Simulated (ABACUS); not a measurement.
# Run report: CdCl₂, band-structure run

- system: CdCl₂ (3 atoms in the cell)
- method: Kohn-Sham DFT of a periodic cell, LDA, GBRV ultrasoft 1.5 LDA, no spin polarisation (ABACUS 3.10.1)

The structure derives from an entry of the Crystallography Open Database. It belongs to a series of runs on one base structure; here: bands on the converged density.

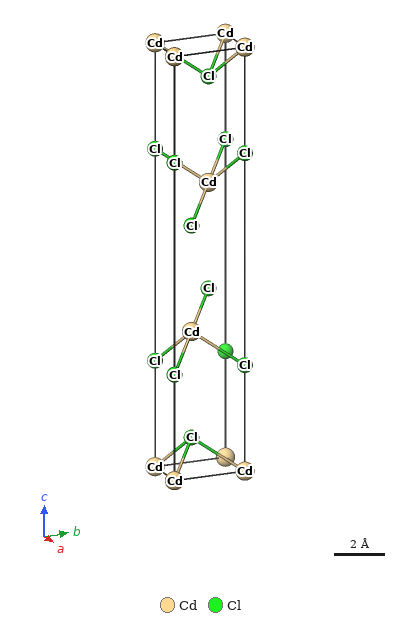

Figure 1. The structure as given in the input (ball-and-stick view of the cell 3 times as large as that of the calculation, set on its symmetry axes, seen slightly off an axis). An atom can appear more than once, as a periodic image.

### Input
```
INPUT_PARAMETERS
suffix              CdCl2
calculation         nscf
basis_type          pw
pseudo_dir          ./
symmetry            -1
dft_functional      pz
ecutwfc             40.0
pseudo_rcut         10
nspin               1
nbands              23
ks_solver           dav
smearing_method     fd
smearing_sigma      0.00367493
scf_thr             1e-08
scf_nmax            100
mixing_type         broyden
mixing_beta         0.7
ecutrho             320.0
init_chg            file
pw_diag_thr         1e-07
out_band            1
kpar                4
```

### File STRU
```
ATOMIC_SPECIES
Cd 112.4140 cd_lda_v1.uspp.F.UPF
Cl 35.4500 cl_lda_v1.4.uspp.F.UPF

LATTICE_CONSTANT
1.8897261246

LATTICE_VECTORS
1.9250000000 1.1113992682 5.8200000000
-1.9250000000 1.1113992682 5.8200000000
0.0000000000 -2.2227985364 5.8200000000

ATOMIC_POSITIONS
Direct

Cd
0.0
1
0.0000000000 0.0000000000 0.0000000000 1 1 1

Cl
0.0
2
0.7500000000 0.7500000000 0.7500000000 1 1 1
0.2500000000 0.2500000000 0.2500000000 1 1 1
```

### File KPT
```
K_POINTS
13
Line
0.00000000 0.00000000 0.00000000 10 // G
0.50000000 0.00000000 0.00000000 10 // L
0.50000000 0.19097768 -0.19097768 1 // B1
0.80902232 0.50000000 0.19097768 10 // B
0.50000000 0.50000000 0.50000000 10 // Z
0.00000000 0.00000000 0.00000000 10 // G
0.34548884 0.00000000 -0.34548884 1 // X
0.65451116 0.34548884 0.00000000 10 // Q
0.50000000 0.50000000 0.00000000 10 // F
0.65451116 0.65451116 0.19097768 10 // P1
0.50000000 0.50000000 0.50000000 1 // Z
0.50000000 0.00000000 0.00000000 10 // L
0.80902232 0.34548884 0.34548884 1 // P
```

Hardware: 4 threads of Intel Xeon @ 2.50GHz (Skylake/Cascade Lake), 189 GiB of memory available, shared host.

Run as:
```bash
OMP_NUM_THREADS=1 mpirun -np 4 abacus > log
```

### The program's output
```
ABACUS v3.10.1

               Atomic-orbital Based Ab-initio Computation at UStc

 ------------------------------------------------------------------------------------

 READING GENERAL INFORMATION
                           global_out_dir = OUT.CdCl2/
                           global_in_card = INPUT
                               pseudo_dir = ./
                              orbital_dir =
                                    DSIZE = 4
                                    GSIZE = 1

 READING UNITCELL INFORMATION
                                    ntype = 2
                  lattice constant (Bohr) = 1.88973
              lattice constant (Angstrom) = 1

 READING ATOM TYPE 1
                               atom label = Cd
                      L=0, number of zeta = 1
                      L=1, number of zeta = 1
                      L=2, number of zeta = 1
             number of atom for this type = 1

 READING ATOM TYPE 2
                               atom label = Cl
                      L=0, number of zeta = 1
                      L=1, number of zeta = 1
                      L=2, number of zeta = 1
             number of atom for this type = 2

                        TOTAL ATOM NUMBER = 3
DIRECT COORDINATES
    atom                   x                   y                   z     mag                  vx                  vy                  vz
taud_Cd1            0.0000000000        0.0000000000        0.0000000000  0.0000        0.0000000000        0.0000000000        0.0000000000
taud_Cl1            0.7500000000        0.7500000000        0.7500000000  0.0000        0.0000000000        0.0000000000        0.0000000000
taud_Cl2            0.2500000000        0.2500000000        0.2500000000  0.0000        0.0000000000        0.0000000000        0.0000000000

                          Volume (Bohr^3) = 504.164
                             Volume (A^3) = 74.7093

 Lattice vectors: (Cartesian coordinate: in unit of a_0)
               +1.925             +1.1114               +5.82
               -1.925             +1.1114               +5.82
                   +0             -2.2228               +5.82
 Reciprocal vectors: (Cartesian coordinate: in unit of 2 pi/a_0)
             +0.25974           +0.149961          +0.0572738
             -0.25974           +0.149961          +0.0572738
                   +0           -0.299922          +0.0572738
 The esolver type has been set to : ksdft_pw

                PAO radial cut off (Bohr) = 10

 Read in pseudopotential file is cd_lda_v1.uspp.F.UPF
                     pseudopotential type = US
          exchange-correlation functional = PZ
                 nonlocal core correction = 1
                        valence electrons = 12
                                     lmax = 2
                           number of zeta = 3
                     number of projectors = 6
                           L of projector = 0
                           L of projector = 0
                           L of projector = 1
                           L of projector = 1
                           L of projector = 2
                           L of projector = 2
                PAO radial cut off (Bohr) = 10

 Read in pseudopotential file is cl_lda_v1.4.uspp.F.UPF
                     pseudopotential type = US
          exchange-correlation functional = PZ
                 nonlocal core correction = 1
                        valence electrons = 7
                                     lmax = 2
                           number of zeta = 2
                     number of projectors = 6
                           L of projector = 0
                           L of projector = 0
                           L of projector = 1
                           L of projector = 1
                           L of projector = 2
                           L of projector = 2
     initial pseudo atomic orbital number = 17

 SETUP THE ELECTRONS NUMBER
            electron number of element Cd = 12
      total electron number of element Cd = 12
            electron number of element Cl = 7
      total electron number of element Cl = 14
            AUTOSET number of electrons:  = 26
                           occupied bands = 13
                                   NBANDS = 23
                                   NLOCAL = 27

 SETUP THE PLANE WAVE BASIS
 energy cutoff for charge/potential (unit:Ry) = 160
            fft grid for charge/potential = [ 48, 48, 48 ]
                        fft grid division = [ 1, 1, 1 ]
        big fft grid for charge/potential = [ 72, 72, 72 ]
                                     nbxx = 373248
                                     nrxx = 110592

 SETUP PLANE WAVES FOR CHARGE/POTENTIAL
                    number of plane waves = 17217
                         number of sticks = 1031

 PARALLEL PW FOR CHARGE/POTENTIAL
     PROC   COLUMNS(POT)             PW
        1           1031          17217
 --------------- sum -------------------
        1           1031          17217
                            number of |g| = 1371
                                  max |g| = 14.4548
                                  min |g| = 0

 energy cutoff for dense charge/potential (unit:Ry) = 320
      fft grid for dense charge/potential = [ 72, 72, 72 ]
                                     nrxx = 373248

 SETUP PLANE WAVES FOR dense CHARGE/POTENTIAL
                    number of plane waves = 48879
                         number of sticks = 2075

 PARALLEL PW FOR dense CHARGE/POTENTIAL
     PROC   COLUMNS(POT)             PW
        1           2075          48879
 --------------- sum -------------------
        1           2075          48879
                            number of |g| = 3537
                                  max |g| = 28.9386
                                  min |g| = 0

----------- Double Check Mixing Parameters Begin ------------
mixing_type: broyden
mixing_beta: 0.7
mixing_gg0: 1
mixing_gg0_min: 0.1
mixing_ndim: 8
----------- Double Check Mixing Parameters End ------------

 SETUP K-POINTS
                                    nspin = 1
                                   nkstot = 94
K-POINTS DIRECT COORDINATES
 KPOINTS    DIRECT_X    DIRECT_Y    DIRECT_Z  WEIGHT
       1  0.00000000  0.00000000  0.00000000  1.0000
       2  0.05000000  0.00000000  0.00000000  1.0000
       3  0.10000000  0.00000000  0.00000000  1.0000
       4  0.15000000  0.00000000  0.00000000  1.0000
       5  0.20000000  0.00000000  0.00000000  1.0000
       6  0.25000000  0.00000000  0.00000000  1.0000
       7  0.30000000  0.00000000  0.00000000  1.0000
       8  0.35000000  0.00000000  0.00000000  1.0000
       9  0.40000000  0.00000000  0.00000000  1.0000
      10  0.45000000  0.00000000  0.00000000  1.0000
      11  0.50000000  0.00000000  0.00000000  1.0000
      12  0.50000000  0.01909777 -0.01909777  1.0000
      13  0.50000000  0.03819554 -0.03819554  1.0000
      14  0.50000000  0.05729330 -0.05729330  1.0000
      15  0.50000000  0.07639107 -0.07639107  1.0000
      16  0.50000000  0.09548884 -0.09548884  1.0000
      17  0.50000000  0.11458661 -0.11458661  1.0000
      18  0.50000000  0.13368438 -0.13368438  1.0000
      19  0.50000000  0.15278214 -0.15278214  1.0000
      20  0.50000000  0.17187991 -0.17187991  1.0000
      21  0.50000000  0.19097768 -0.19097768  1.0000
      22  0.80902232  0.50000000  0.19097768  1.0000
      23  0.77812009  0.50000000  0.22187991  1.0000
      24  0.74721786  0.50000000  0.25278214  1.0000
      25  0.71631562  0.50000000  0.28368438  1.0000
      26  0.68541339  0.50000000  0.31458661  1.0000
      27  0.65451116  0.50000000  0.34548884  1.0000
      28  0.62360893  0.50000000  0.37639107  1.0000
      29  0.59270670  0.50000000  0.40729330  1.0000
      30  0.56180446  0.50000000  0.43819554  1.0000
[... 64 further k points ...]

           k-point number in this process = 24
       minimum distributed K point number = 23

[... K-POINTS CARTESIAN COORDINATES: 24 rows ...]

[... K-POINTS DIRECT COORDINATES: 24 rows ...]

 SETUP PLANE WAVES FOR WAVE FUNCTIONS
     energy cutoff for wavefunc (unit:Ry) = 40
              fft grid for wave functions = [ 48, 48, 48 ]
                    number of plane waves = 2809
                         number of sticks = 305

 PARALLEL PW FOR WAVE FUNCTIONS
     PROC   COLUMNS(POT)             PW
        1            305           2809
 --------------- sum -------------------
        1            305           2809

 SETUP NONLOCAL PSEUDOPOTENTIALS IN PLANE WAVE BASIS
 Cd non-local projectors:
 projector 1 L=0
 projector 2 L=0
 projector 3 L=1
 projector 4 L=1
 projector 5 L=2
 projector 6 L=2
 Cl non-local projectors:
 projector 1 L=0
 projector 2 L=0
 projector 3 L=1
 projector 4 L=1
 projector 5 L=2
 projector 6 L=2
      TOTAL NUMBER OF NONLOCAL PROJECTORS = 54

 Init Non-Local PseudoPotential table :
 Init Non-Local-Pseudopotential done.

                                     npwx = 2163

 Make real space PAO into reciprocal space.
       max mesh points in Pseudopotential = 767
     dq(describe PAO in reciprocal space) = 0.01
                                    max q = 763

 number of pseudo atomic orbitals for Cd is 3
WARNING: norm of atomic wavefunction # 2 of atomic type Cd is 0.999992, renormalized
WARNING: norm of atomic wavefunction # 3 of atomic type Cd is 0.999281, renormalized

 number of pseudo atomic orbitals for Cl is 2

 -------------------------------------------
 NONSELF-CONSISTENT
 -------------------------------------------
                                 init_chg = file
 try to read charge from file
 Read in the charge density: OUT.CdCl2//CdCl2-CHARGE-DENSITY.restart

 PW ALGORITHM --------------- ION=   1  ELEC=   1--------------------------------
 k(1/94) Iter steps (avg)=25 threshold=1e-07
 k(2/94) Iter steps (avg)=23 threshold=1e-07
 k(3/94) Iter steps (avg)=20 threshold=1e-07
 k(4/94) Iter steps (avg)=23 threshold=1e-07
 k(5/94) Iter steps (avg)=24 threshold=1e-07
 k(6/94) Iter steps (avg)=27 threshold=1e-07
 k(7/94) Iter steps (avg)=39 threshold=1e-07
 k(8/94) Iter steps (avg)=16 threshold=1e-07
 k(9/94) Iter steps (avg)=40 threshold=1e-07
 k(10/94) Iter steps (avg)=36 threshold=1e-07
 k(11/94) Iter steps (avg)=27 threshold=1e-07
 k(12/94) Iter steps (avg)=27 threshold=1e-07
 k(13/94) Iter steps (avg)=25 threshold=1e-07
 k(14/94) Iter steps (avg)=24 threshold=1e-07
 k(15/94) Iter steps (avg)=27 threshold=1e-07
 k(16/94) Iter steps (avg)=28 threshold=1e-07
 k(17/94) Iter steps (avg)=20 threshold=1e-07
 k(18/94) Iter steps (avg)=23 threshold=1e-07
 k(19/94) Iter steps (avg)=17 threshold=1e-07
 k(20/94) Iter steps (avg)=18 threshold=1e-07
 k(21/94) Iter steps (avg)=18 threshold=1e-07
 k(22/94) Iter steps (avg)=19 threshold=1e-07
 k(23/94) Iter steps (avg)=20 threshold=1e-07
 k(24/94) Iter steps (avg)=20 threshold=1e-07
[... levels at 24 k points of this process ...]

 Density error is 0.00000000000
                          Error Threshold = 1.00000000000e-07
----------------------------------------------------------
     Energy           Rydberg                 eV
----------------------------------------------------------
 E_KohnSham     -181.2843333102      -2466.4998911502
 E_KS(sigma->0) -181.2843333102      -2466.4998911502
 E_Harris       -181.2843333102      -2466.4998911502
 E_band         -4.3327222785        -58.9497108387
 E_one_elec     -59.0685191795       -803.6684332639
 E_Hartree      45.8795335755        624.2230782090
 E_xc           -57.7462877333       -785.6785515209
 E_Ewald        -110.3490599728      -1501.3759845745
 E_entropy(-TS) -0.0000000000        -0.0000000000
 E_descf        0.0000000000         0.0000000000
 E_exx          0.0000000000         0.0000000000
 E_Fermi        0.3466385110         4.7162588960
----------------------------------------------------------

 charge density convergence is achieved
 final etot is -2466.4998912 eV
 EFERMI = 4.7162588960 eV

 STATE ENERGY(eV) AND OCCUPATIONS    NSPIN == 1
 1/24 kpoint (Cartesian) = 0.0000 0.0000 0.0000 (2141 pws)
       1       -10.8967      0.0212766
       2       -10.1451      0.0212766
       3       -3.72352      0.0212766
       4       -3.72352      0.0212766
       5       -3.57582      0.0212766
       6       -3.30651      0.0212766
       7       -3.30651      0.0212766
       8      -0.331207      0.0212766
       9        2.17278      0.0212766
      10        2.17278      0.0212766
      11        2.60507      0.0212766
      12        2.60570      0.0212766
      13        2.60570      0.0212766
      14        5.89030    1.34993e-12
      15        8.62683    2.29659e-36
      16        11.5558    8.32589e-62
      17        11.5558    8.32588e-62
      18        13.5210    7.09558e-79
      19        14.3698    3.01062e-86
      20        14.3698    3.01062e-86
      21        15.4689        0.00000
      22        17.2927        0.00000
      23        17.6326        0.00000

 2/24 kpoint (Cartesian) = 0.012987 0.0074981 0.0028637 (2163 pws)
       1       -10.8850      0.0212766
       2       -10.1459      0.0212766
       3       -3.71842      0.0212766
       4       -3.71540      0.0212766
       5       -3.56836      0.0212766
       6       -3.30906      0.0212766
       7       -3.30722      0.0212766
       8      -0.325045      0.0212766
       9        2.07954      0.0212766
      10        2.15554      0.0212766
      11        2.49010      0.0212766
      12        2.59828      0.0212766
      13        2.65943      0.0212766
      14        5.99315    1.72583e-13
      15        8.71780    3.72343e-37
      16        11.3915    2.22759e-60
      17        11.5970    3.64883e-62
      18        13.6247    8.91631e-80
      19        14.2389    4.12441e-85
      20        14.3931    1.88873e-86
      21        15.4773        0.00000
      22        17.0788        0.00000
      23        17.5834        0.00000

 3/24 kpoint (Cartesian) = 0.025974 0.014996 0.0057274 (2156 pws)
       1       -10.8504      0.0212766
       2       -10.1482      0.0212766
       3       -3.70375      0.0212766
       4       -3.69226      0.0212766
       5       -3.54591      0.0212766
       6       -3.31631      0.0212766
       7       -3.30845      0.0212766
       8      -0.307605      0.0212766
       9        1.84074      0.0212766
      10        2.10380      0.0212766
      11        2.30283      0.0212766
      12        2.57895      0.0212766
      13        2.66704      0.0212766
      14        6.26637    7.30772e-16
      15        8.97088    2.35910e-39
      16        11.0363    2.71050e-57
      17        11.7139    3.52456e-63
      18        13.7470    7.72395e-81
      19        13.9635    1.01791e-82
      20        14.4637    4.60263e-87
      21        15.4954        0.00000
      22        16.4483        0.00000
      23        17.4925        0.00000

 4/24 kpoint (Cartesian) = 0.038961 0.022494 0.0085911 (2152 pws)
       1       -10.7956      0.0212766
       2       -10.1520      0.0212766
       3       -3.68261      0.0212766
       4       -3.65878      0.0212766
       5       -3.50876      0.0212766
       6       -3.32744      0.0212766
       7       -3.30803      0.0212766
       8      -0.282748      0.0212766
       9        1.53548      0.0212766
      10        2.01937      0.0212766
      11        2.04483      0.0212766
      12        2.55398      0.0212766
      13        2.64688      0.0212766
      14        6.63060    5.01394e-19
      15        9.32665    1.91652e-42
      16        10.6887    2.83041e-54
      17        11.8861    1.12614e-64
      18        13.5085    9.10374e-79
      19        13.8633    7.54060e-82
      20        14.5848    4.08536e-88
      21        15.3672        0.00000
      22        15.9313        0.00000
      23        17.4431        0.00000

 5/24 kpoint (Cartesian) = 0.051948 0.029992 0.011455 (2160 pws)
       1       -10.7243      0.0212766
       2       -10.1572      0.0212766
       3       -3.65963      0.0212766
       4       -3.62202      0.0212766
       5       -3.45774      0.0212766
       6       -3.34071      0.0212766
       7       -3.30262      0.0212766
       8      -0.258923      0.0212766
       9        1.22678      0.0212766
      10        1.74787      0.0212766
      11        1.90870      0.0212766
      12        2.52868      0.0212766
      13        2.60506      0.0212766
      14        6.99882    3.17554e-22
      15        9.65271    2.82123e-45
      16        10.5303    6.72835e-53
      17        12.0819    2.24035e-66
      18        13.1847    5.91301e-76
      19        13.7053    1.77828e-80
      20        14.7651        0.00000
      21        14.8649        0.00000
      22        15.8891        0.00000
      23        17.4797        0.00000

 6/24 kpoint (Cartesian) = 0.064935 0.037490 0.014318 (2154 pws)
       1       -10.6419      0.0212766
       2       -10.1640      0.0212766
       3       -3.64003      0.0212766
       4       -3.58975      0.0212766
       5       -3.39634      0.0212766
       6       -3.35223      0.0212766
       7       -3.28892      0.0212766
       8      -0.250426      0.0212766
       9       0.951726      0.0212766
      10        1.46015      0.0212766
      11        1.78295      0.0212766
      12        2.50572      0.0212766
      13        2.54056      0.0212766
      14        7.29235    8.95968e-25
      15        9.75996    3.30291e-46
      16        10.7471    8.80382e-55
      17        12.2653    5.72433e-68
      18        12.9255    1.05433e-73
      19        13.4111    6.39106e-78
      20        14.4079    1.40473e-86
      21        15.0170        0.00000
      22        16.0039        0.00000
      23        17.6032        0.00000

[... levels at 18 further k points ...]

 --------------------------------------------
 !FINAL_ETOT_IS -2466.499891150208 eV
 --------------------------------------------

 Output bands in file: OUT.CdCl2/BANDS_1.dat
```

### Standard output
```
ABACUS v3.10.1

               Atomic-orbital Based Ab-initio Computation at UStc

 UNIFORM GRID DIM        : 48 * 48 * 48
 UNIFORM GRID DIM(BIG)   : 72 * 72 * 72
 UNIFORM GRID DIM(DENSE) : 72 * 72 * 72
 ---------------------------------------------------------
 ---------------------------------------------------------
 SPIN    KPOINTS         PROCESSORS  THREADS
 1       94              4           4
 ---------------------------------------------------------
 Use plane wave basis
 ---------------------------------------------------------
 ELEMENT NATOM       XC
 Cd      1
 Cl      2
 ---------------------------------------------------------
 Initial plane wave basis and FFT box
 ---------------------------------------------------------
 -------------------------------------------
 NONSELF-CONSISTENT :
 -------------------------------------------
 START CHARGE      : file
 ITER       ETOT/eV          EDIFF/eV         DRHO     TIME/s
 DA1     -2.46649989e+03   0.00000000e+00   0.0000e+00  44.55
```

### Key numbers

| quantity | value |
| --- | --- |
| outcome | converged |
| space group (tolerance 0.01 Å) | R-3m (166) |
| electrons treated | 26 |
| gap on the band path | 3.06 eV |
| wall time | 55 s (CPU time 3.6 min) |
| peak memory | 1.1 GiB |
